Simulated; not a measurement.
# Single-point calculation, with input and output: Ga15PbO24 (charge −4) (part 2 of 2)

Ga15PbO24 (defect cell, 40 atoms in the cell, total charge −4); DFT, PBEsol, plane waves, PAW, spin-polarised; cutoff 420 eV, 2×2×2 k-mesh, Gaussian smearing of 0.02 eV, collinear spins. The structure derives from a Materials Project entry. Some settings of this run were made unusual or wrong on purpose.

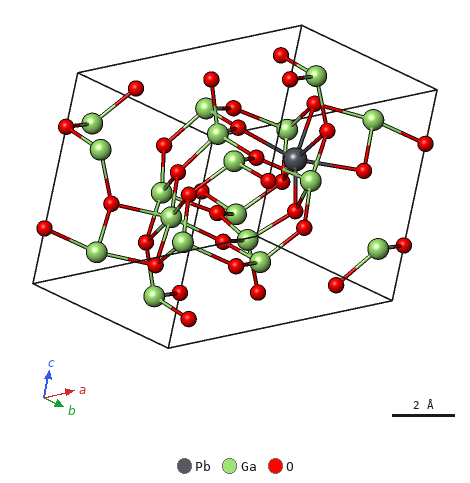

**Figure 1.** The input geometry (ball-and-stick view of the cell of the calculation, seen at an oblique angle). An atom can appear more than once, as a periodic image.

## Output, continued
```
--- Forces (eV/Å), atoms counted from 1 ---
  atom   1  Pb     0.02486398     0.00536321     0.48298544
  atom   2  Ga    -0.10872596     0.67911708     0.23771821
  atom   3  Ga    -0.08782203     0.05121211    -0.00283408
  atom   4  Ga    -0.10137285    -0.71324597     0.17937915
  atom   5  Ga     0.06482879     0.02200368    -0.03807479
  atom   6  Ga     0.36568389    -0.32873710     0.31450197
  atom   7  Ga     0.18150458     0.27037795     0.31563610
  atom   8  Ga     0.05681482     0.02926534    -0.08799405
  atom   9  Ga    -0.27387574     0.04371832    -0.64945429
  atom  10  Ga    -0.51541038     0.05956829     0.22382670
  atom  11  Ga    -0.55167497    -0.00797834     0.38754686
  atom  12  Ga    -0.23314611    -0.09129257    -0.69277305
  atom  13  Ga     0.64597452     0.29181929    -0.30970283
  atom  14  Ga     0.32351264    -0.25488784    -0.05570556
  atom  15  Ga     0.06507352    -0.14687209     0.10776882
  atom  16  Ga     0.06574055     0.11560421    -0.01142793
  atom  17  O      2.16142885    -0.01928459     0.23218036
  atom  18  O     -0.61179910     0.07522054    -0.13869480
  atom  19  O     -0.48822578    -0.12324394    -0.05797884
  atom  20  O     -0.65650530     0.07723611    -0.15779382
  atom  21  O      0.35182659    -0.05770962     0.02499248
  atom  22  O      0.24289832     0.21259459     0.03344827
  atom  23  O      0.30577591    -0.03022608     0.12834321
  atom  24  O      0.39997834    -0.10327990     0.11491308
  atom  25  O     -0.11996079     0.12417200     0.21521128
  atom  26  O      0.03658190     1.08179015    -1.02254469
  atom  27  O      0.18131996    -1.13387962    -1.09185889
  atom  28  O     -0.09158123    -0.06158102     0.09710833
  atom  29  O     -1.33795883     0.02940909    -0.89900110
  atom  30  O      0.14227483    -0.12054635    -0.25796707
  atom  31  O      0.19798781    -0.08028693    -0.18627117
  atom  32  O      0.09305562     0.10744658    -0.27145449
  atom  33  O      0.12331112    -0.01959621     0.16970241
  atom  34  O      0.00726762     0.03360699     0.13730645
  atom  35  O      0.12290701     0.01708237     0.39581315
  atom  36  O     -0.08393909     0.00058381     0.26134397
  atom  37  O     -0.11342222     0.10429661    -0.14988157
  atom  38  O     -0.35133818     1.91088430     1.13744008
  atom  39  O     -0.42133796    -1.82680283     1.10653068
  atom  40  O     -0.01252487    -0.22292093    -0.22228310
  max |Σ_I F_I| component: 1.02e-5 eV/Å
--- Band table (eV; the first three rows and the last of 8) ---
  k-point 0 ↑: bands = ["-10.5238", "-9.9552", "-9.7940", "-9.7445", "-9.5696", "-9.5023", "-9.4314", "-9.3779", "-9.3133", "-9.2631", "-9.1900", "-9.1323", "-9.0800", "-8.9979", "-8.9342", "-8.8928", "-8.8012", "-8.7742", "-8.7434", "-8.7263", "-8.6516", "-8.4695", "-8.3352", "-8.2831", "-4.9549", "-4.9235", "-4.9007", "-4.8315", "-4.7941", "-4.6322", "-4.5807", "-4.5734", "-4.5469", "-4.5350", "-4.5238", "-4.5119", "-4.5018", "-4.4844", "-4.4697", "-4.4564",
      "-4.4445", "-4.4391", "-4.4309", "-4.4243", "-4.4137", "-4.4096", "-4.3939", "-4.3880", "-4.3845", "-4.3770", "-4.3656", "-4.3629", "-4.3452", "-4.3417", "-4.3320", "-4.3214", "-4.3177", "-4.3107", "-4.2963", "-4.2803", "-4.2760", "-4.2708", "-4.2609", "-4.2520", "-4.2451", "-4.2305", "-4.2184", "-4.2131", "-4.2058", "-4.1956", "-4.1875", "-4.1738", "-4.1618", "-4.1559", "-4.1476", "-4.1321", "-4.1216", "-4.1050", "-4.0931", "-4.0915",
      "-4.0784", "-4.0702", "-4.0546", "-4.0514", "-4.0428", "-4.0283", "-4.0259", "-4.0090", "-3.9945", "-3.9845", "-3.9641", "-3.9479", "-3.9005", "-3.8654", "-3.7478", "-3.6197", "-3.6014", "-3.5190", "-3.4585", "-3.4054", "-3.3417", "-3.2758", "-3.2523", "-3.2094", "1.2173", "1.4488", "1.5778", "1.8615", "2.0367", "2.1545", "2.2583", "2.3764", "2.7937", "2.9148", "2.9880", "3.1020", "3.1651", "3.2730", "3.3293", "3.6484",
      "3.7570", "3.9945", "4.1741", "4.3141", "4.4319", "4.4538", "4.5524", "4.6517", "4.6868", "4.8879", "4.9376", "5.0197", "5.1116", "5.1833", "5.2937", "5.4482", "5.4581", "5.5578", "5.6987", "5.7862", "5.9012", "5.9506", "6.0927", "6.1523", "6.2252", "6.2832", "6.4190", "6.5070", "6.5750", "6.6164", "6.6851", "6.7861", "6.8205", "6.9299", "7.0028", "7.0902", "7.1729", "7.2159", "7.2903", "7.3251",
      "7.3670", "7.4244", "7.5150", "7.5653", "7.6337", "7.6542", "7.7196", "7.7736", "7.8035", "7.9207", "7.9893", "8.0706", "8.1781", "8.2458", "8.3356", "8.4764", "10.8758", "12.2140", "13.9497", "14.1084", "14.2407", "14.2951", "14.5361", "14.6151", "14.7526", "14.9074", "15.0181", "15.2163", "15.3387", "15.5330", "15.6484", "15.7023", "16.0836", "16.2014", "16.3456", "16.5137", "16.6703", "16.8981", "17.0098", "17.2534",
      "17.4620", "17.5448", "17.7960", "17.9241", "18.0885", "18.2719", "18.4025", "18.4298", "18.6098", "18.7518", "19.1105", "19.2107", "19.3344", "19.4446", "19.5652", "19.6723", "19.8204", "19.8984", "20.1212", "20.1840"]
  k-point 1 ↑: bands = ["-10.4579", "-10.1022", "-9.8721", "-9.6516", "-9.6103", "-9.4806", "-9.3711", "-9.3391", "-9.3110", "-9.2533", "-9.1911", "-9.1181", "-9.0409", "-8.9881", "-8.9584", "-8.9018", "-8.8197", "-8.7865", "-8.7424", "-8.7253", "-8.6583", "-8.4783", "-8.3408", "-8.2857", "-4.9550", "-4.9241", "-4.8998", "-4.8338", "-4.7954", "-4.6348", "-4.5880", "-4.5581", "-4.5520", "-4.5397", "-4.5251", "-4.5092", "-4.4943", "-4.4884", "-4.4665", "-4.4497",
      "-4.4440", "-4.4352", "-4.4316", "-4.4246", "-4.4206", "-4.4175", "-4.4012", "-4.3922", "-4.3913", "-4.3747", "-4.3710", "-4.3527", "-4.3483", "-4.3380", "-4.3335", "-4.3242", "-4.3155", "-4.3091", "-4.2990", "-4.2876", "-4.2750", "-4.2661", "-4.2599", "-4.2481", "-4.2422", "-4.2346", "-4.2247", "-4.2145", "-4.1975", "-4.1953", "-4.1860", "-4.1780", "-4.1591", "-4.1511", "-4.1333", "-4.1250", "-4.1162", "-4.1085", "-4.1040", "-4.0934",
      "-4.0771", "-4.0706", "-4.0630", "-4.0501", "-4.0427", "-4.0276", "-4.0173", "-4.0063", "-3.9856", "-3.9651", "-3.9466", "-3.9146", "-3.8657", "-3.7942", "-3.7832", "-3.7076", "-3.6587", "-3.5703", "-3.4670", "-3.4158", "-3.3380", "-3.2685", "-3.2279", "-3.2204", "1.3968", "1.6188", "1.8513", "1.9408", "1.9973", "2.1037", "2.1806", "2.2984", "2.3631", "2.5034", "2.6744", "3.1607", "3.2668", "3.3022", "3.4673", "3.8743",
      "3.9428", "4.0999", "4.2675", "4.3285", "4.3650", "4.4643", "4.5259", "4.6425", "4.7359", "4.8112", "4.8320", "4.9403", "5.0414", "5.1284", "5.2868", "5.3594", "5.5033", "5.6574", "5.6944", "5.7747", "6.0507", "6.1216", "6.1505", "6.2110", "6.2470", "6.2988", "6.3838", "6.4503", "6.5155", "6.6335", "6.6914", "6.7382", "6.8132", "6.9474", "6.9895", "7.0813", "7.1474", "7.2479", "7.2898", "7.4047",
      "7.4182", "7.4371", "7.5085", "7.5416", "7.5643", "7.6423", "7.7015", "7.7817", "7.8102", "7.8860", "8.0274", "8.0558", "8.1281", "8.2190", "8.2959", "8.3546", "11.1507", "12.4139", "13.3594", "13.8309", "14.0832", "14.2156", "14.4052", "14.6215", "14.7343", "14.9118", "15.0208", "15.3062", "15.4840", "15.6082", "15.7481", "15.9837", "16.1808", "16.4173", "16.5458", "16.5965", "16.8091", "16.9649", "17.0762", "17.2399",
      "17.3552", "17.6072", "17.8865", "18.0265", "18.1016", "18.2087", "18.3204", "18.4274", "18.5336", "18.7461", "18.9621", "19.1052", "19.2318", "19.3631", "19.4016", "19.5271", "19.7794", "19.8149", "19.9105", "20.0395"]
  k-point 2 ↑: bands = ["-10.4332", "-10.0248", "-9.8628", "-9.8420", "-9.6106", "-9.4787", "-9.3880", "-9.3148", "-9.2736", "-9.2559", "-9.1717", "-9.1522", "-9.0332", "-8.9927", "-8.9604", "-8.8796", "-8.8095", "-8.7851", "-8.7408", "-8.7275", "-8.6602", "-8.4779", "-8.3371", "-8.2710", "-4.9571", "-4.9229", "-4.9004", "-4.8347", "-4.8031", "-4.6241", "-4.5892", "-4.5682", "-4.5544", "-4.5405", "-4.5281", "-4.5162", "-4.5063", "-4.4879", "-4.4783", "-4.4618",
      "-4.4512", "-4.4453", "-4.4334", "-4.4283", "-4.4162", "-4.4118", "-4.4019", "-4.3921", "-4.3850", "-4.3751", "-4.3662", "-4.3540", "-4.3498", "-4.3388", "-4.3277", "-4.3223", "-4.3165", "-4.3042", "-4.3008", "-4.2936", "-4.2890", "-4.2785", "-4.2610", "-4.2522", "-4.2406", "-4.2351", "-4.2260", "-4.2137", "-4.2090", "-4.1997", "-4.1873", "-4.1731", "-4.1684", "-4.1557", "-4.1501", "-4.1348", "-4.1154", "-4.1055", "-4.0958", "-4.0825",
      "-4.0761", "-4.0658", "-4.0567", "-4.0455", "-4.0305", "-4.0218", "-4.0159", "-3.9977", "-3.9839", "-3.9513", "-3.9257", "-3.8281", "-3.7867", "-3.7103", "-3.6962", "-3.6589", "-3.6351", "-3.5974", "-3.4891", "-3.4599", "-3.4305", "-3.3630", "-3.3306", "-3.2131", "1.5058", "1.6054", "1.7101", "1.8998", "2.0156", "2.1278", "2.1883", "2.2902", "2.3791", "2.5424", "2.6767", "3.1589", "3.2176", "3.3200", "3.6108", "3.6879",
      "3.7764", "3.9554", "4.0755", "4.1981", "4.3198", "4.5309", "4.6266", "4.7430", "4.7777", "4.8566", "4.9733", "5.0422", "5.1875", "5.3148", "5.3969", "5.4955", "5.5672", "5.6562", "5.7167", "5.8172", "5.8750", "5.9339", "6.0055", "6.0815", "6.2069", "6.2443", "6.3090", "6.4620", "6.5591", "6.6965", "6.7630", "6.8783", "6.8921", "6.9813", "7.0380", "7.1368", "7.1592", "7.2000", "7.2915", "7.3033",
      "7.3650", "7.4174", "7.4447", "7.5195", "7.6157", "7.6495", "7.7126", "7.7616", "7.8221", "7.8903", "8.0057", "8.0349", "8.1350", "8.2289", "8.3060", "8.3574", "11.2742", "12.6339", "13.3966", "13.7672", "13.8497", "14.0213", "14.5958", "14.7727", "14.8941", "14.9961", "15.1796", "15.2742", "15.3880", "15.5163", "15.8560", "15.9419", "16.0595", "16.1815", "16.3333", "16.4396", "16.7030", "16.7348", "16.9975", "17.1507",
      "17.3200", "17.4634", "17.7029", "17.9232", "17.9786", "18.0327", "18.2789", "18.4203", "18.5441", "18.6458", "18.7642", "18.9540", "19.1784", "19.2873", "19.5557", "19.6820", "19.8260", "19.9179", "20.0226", "20.1111"]
  k-point 3 ↓: bands = ["-10.4163", "-10.1108", "-9.9044", "-9.6823", "-9.5785", "-9.4894", "-9.3956", "-9.3528", "-9.2966", "-9.2474", "-9.1978", "-9.1446", "-9.0565", "-8.9996", "-8.9319", "-8.8621", "-8.8196", "-8.7776", "-8.7488", "-8.7375", "-8.6580", "-8.4691", "-8.3391", "-8.2668", "-4.9569", "-4.9232", "-4.9011", "-4.8332", "-4.8036", "-4.6158", "-4.5966", "-4.5720", "-4.5532", "-4.5379", "-4.5277", "-4.5094", "-4.5036", "-4.4901", "-4.4855", "-4.4668",
      "-4.4518", "-4.4415", "-4.4345", "-4.4310", "-4.4216", "-4.4141", "-4.4084", "-4.4002", "-4.3870", "-4.3739", "-4.3677", "-4.3588", "-4.3423", "-4.3376", "-4.3296", "-4.3215", "-4.3150", "-4.3048", "-4.2969", "-4.2901", "-4.2775", "-4.2701", "-4.2623", "-4.2457", "-4.2428", "-4.2356", "-4.2279", "-4.2138", "-4.2064", "-4.1980", "-4.1868", "-4.1800", "-4.1649", "-4.1597", "-4.1479", "-4.1249", "-4.1135", "-4.1031", "-4.0986", "-4.0819",
      "-4.0720", "-4.0624", "-4.0557", "-4.0490", "-4.0354", "-4.0200", "-4.0122", "-3.9993", "-3.9661", "-3.9442", "-3.8918", "-3.8507", "-3.7995", "-3.7664", "-3.7381", "-3.6848", "-3.6309", "-3.5735", "-3.4922", "-3.4325", "-3.4157", "-3.3850", "-3.2896", "-3.2150", "1.4086", "1.6078", "1.7866", "1.8743", "2.1005", "2.1924", "2.2773", "2.3401", "2.4155", "2.4537", "2.7060", "2.8405", "3.1828", "3.3268", "3.5986", "3.6333",
      "3.7519", "3.8178", "4.1472", "4.3111", "4.4337", "4.5651", "4.6632", "4.7179", "4.8215", "4.9451", "4.9915", "5.0997", "5.2057", "5.3055", "5.3350", "5.4151", "5.5225", "5.6116", "5.6775", "5.8646", "5.9329", "5.9858", "6.0943", "6.1156", "6.2365", "6.2844", "6.3489", "6.4100", "6.5012", "6.5502", "6.6115", "6.7985", "6.8753", "6.9314", "6.9926", "7.1313", "7.1703", "7.2216", "7.2798", "7.3598",
      "7.3881", "7.4406", "7.5147", "7.5854", "7.5945", "7.6483", "7.7147", "7.7395", "7.8043", "7.9395", "8.0003", "8.0748", "8.0983", "8.2594", "8.2826", "8.4074", "11.2674", "12.5843", "13.4231", "13.7637", "13.9355", "14.2481", "14.4427", "14.5363", "14.7984", "14.8533", "15.1444", "15.3546", "15.4718", "15.6643", "15.7813", "15.8417", "16.0543", "16.1552", "16.4348", "16.5609", "16.7490", "16.8524", "16.9841", "17.2179",
      "17.3501", "17.5443", "17.6568", "17.7691", "17.8702", "18.0418", "18.2157", "18.4133", "18.5014", "18.6995", "18.8581", "18.9621", "19.1905", "19.2501", "19.4853", "19.7097", "19.7424", "19.8767", "20.0951", "20.2120"]
```

## What the run reported

- outcome: converged
- electrons treated: 357
- free energy: −81325.7323 eV
- Fermi energy: 13.410 eV
- gap on the k-point mesh: none (metallic)
- net moment of the cell: 0.00 μB
- integrated absolute moment: 0.00 μB
- largest force (length of the vector): 2.251 eV/Å
- wall time: 37 s (CPU time 4.7 min)
- peak memory: 3.5 GiB

## What went wrong

This input holds a deliberate fault: a charge that the system can't hold (`total_charge`). So large a charge makes the cell unphysical, and its energy depends on the uniform background. The program still converged; that alone doesn't make its numbers results for the intended system. The program warns: starting moments were lost or changed. The cell is charged and computed with a neutralising background, so its energy and pressure depend on the cell and aren't those of a real crystal.

Hardware used: 8 threads of Arm Neoverse V2. The host was shared, and the program was a development build.
